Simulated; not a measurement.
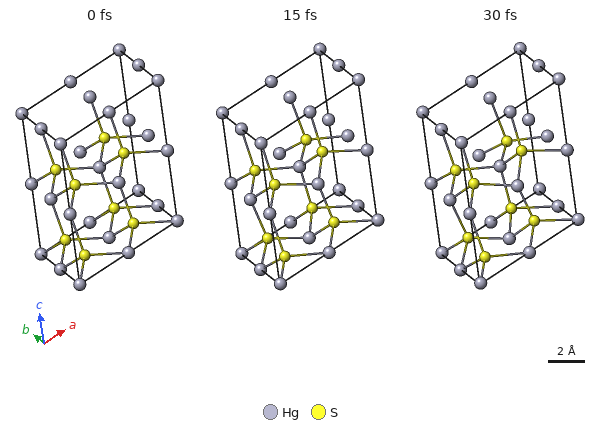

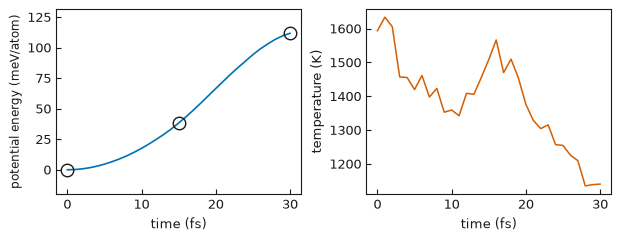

Molecular dynamics of a 16-atom cell of HgS (built on the measured structure type), 30 fs long. Frames and the history of the run. The picture is a ball-and-stick view of the reduced simulation cell, seen slightly off an axis. Bonds to atoms that aren't drawn are left out. Lengths and directions refer to the drawn axes.

All numbers below come from DFT, PBEsol, plane waves, PAW. Set-up: plane-wave cutoff 420 eV; k-point mesh 2 × 2 × 2; Fermi-Dirac smearing 0.146 eV; Langevin thermostat (NVT); set temperature 1700 K; time step 1 fs.

Input
```yaml
crystal:
  lattice:
    - [0.0, 5.9303742674, 5.9303742674]
    - [5.9303742674, 0.0, 5.9303742674]
    - [5.9303742674, 5.9303742674, 0.0]
  atoms:
    - { symbol: Hg, position: [0.0, 0.0, 0.0] }
    - { symbol: S, position: [0.125, 0.125, 0.125] }
    - { symbol: Hg, position: [0.0, 0.0, 0.5] }
    - { symbol: S, position: [0.125, 0.125, 0.625] }
    - { symbol: Hg, position: [0.0, 0.5, 0.0] }
    - { symbol: S, position: [0.125, 0.625, 0.125] }
    - { symbol: Hg, position: [0.0, 0.5, 0.5] }
    - { symbol: S, position: [0.125, 0.625, 0.625] }
    - { symbol: Hg, position: [0.5, 0.0, 0.0] }
    - { symbol: S, position: [0.625, 0.125, 0.125] }
    - { symbol: Hg, position: [0.5, 0.0, 0.5] }
    - { symbol: S, position: [0.625, 0.125, 0.625] }
    - { symbol: Hg, position: [0.5, 0.5, 0.0] }
    - { symbol: S, position: [0.625, 0.625, 0.125] }
    - { symbol: Hg, position: [0.5, 0.5, 0.5] }
    - { symbol: S, position: [0.625, 0.625, 0.625] }
kpoints:
  mp_grid: { grid: [2, 2, 2] }
hamiltonian:
  xc: pbesol
scf:
  occupations: { method: fermi_dirac, width: 0.146 }
md:
  ensemble: nvt_langevin
  temperature: 1700
  timestep: 1.0
  n_steps: 30
  initial_velocities: maxwell_boltzmann
  seed: 7340
```

Launched with:
```bash
dft run input.yaml --threads 4 --pin off --max-ram 3686MiB --backend cpu --events-out ev --progress --plain --runs-dir out
```

Question: What happens in this trajectory?

Answer: The mean temperature in the second half is 1325 K (standard deviation 138 K). The potential energy still changes at the end, so equilibrium isn't shown. The potential energy in the second half lies on average 78.7 meV per atom above the first frame. Root-mean-square distances from the starting positions over the second half, with the common drift of all atoms taken out: S 0.19 Å, Hg 0.11 Å. The run lasts only 30 fs, too short to tell vibration from diffusion.

Timing: the PBEsol dynamics run behind this (16 atoms in its input) took 4 min on 4 threads of Arm Neoverse N1. The host was shared, and the program was a development build.
